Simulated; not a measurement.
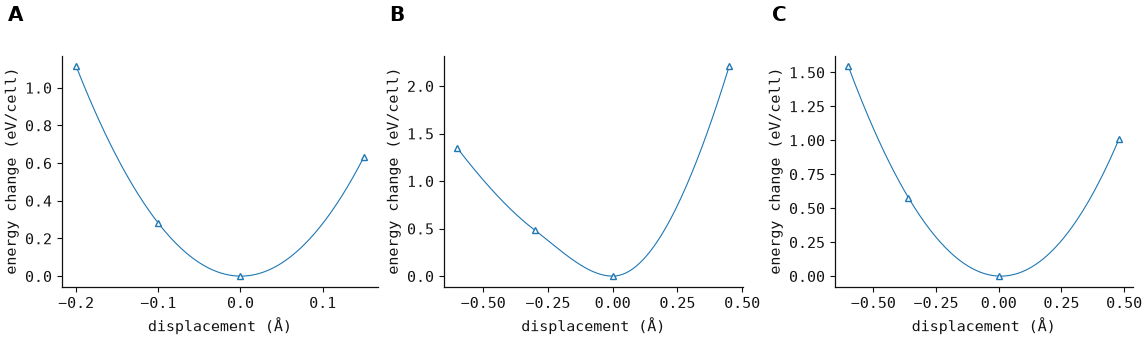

Each panel shows the energy change against displacement for one of these solids: Al₂Cu, Fm-3m (No. 225), 15.7 Å³/atom, direction [0.0, 0.0, 1.0], moved atom 9; C, P6_3/mmc (No. 194), 9.2 Å³/atom, direction [1.0, 0.0, 0.0], moved atom 1; Si, I4/mmm (No. 139), 21.3 Å³/atom, direction [0.40463, 0.40463, -0.82009], moved atom 1.

Computed with an electronic-structure code: one atom of a crystal moved along a line, all else fixed, by plane-wave density functional theory with PAW datasets, free energies less that of the undisturbed cell, pressure positive in compression; scalar-relativistic. Level: r2SCAN, no spin polarisation.

Match the panels to the solids.

Answer. A is C (energy change from 0.00 eV/cell to 1.11 eV/cell); B is Si (energy change from 0.00 eV/cell to 2.21 eV/cell); C is Al₂Cu (energy change from 0.00 eV/cell to 1.55 eV/cell).

For Si, limits of the calculation: gap closes along the scan on a mesh chosen for the insulator.

Time and hardware: 12 of the runs behind this (r2SCAN single point; inputs of 4 to 12 atoms) took 9.5 s to 3.1 min of wall time each (median 1.8 min), on 1 to 2 threads of various Intel Xeon processors. The hosts were shared with other jobs. The program was a development build.
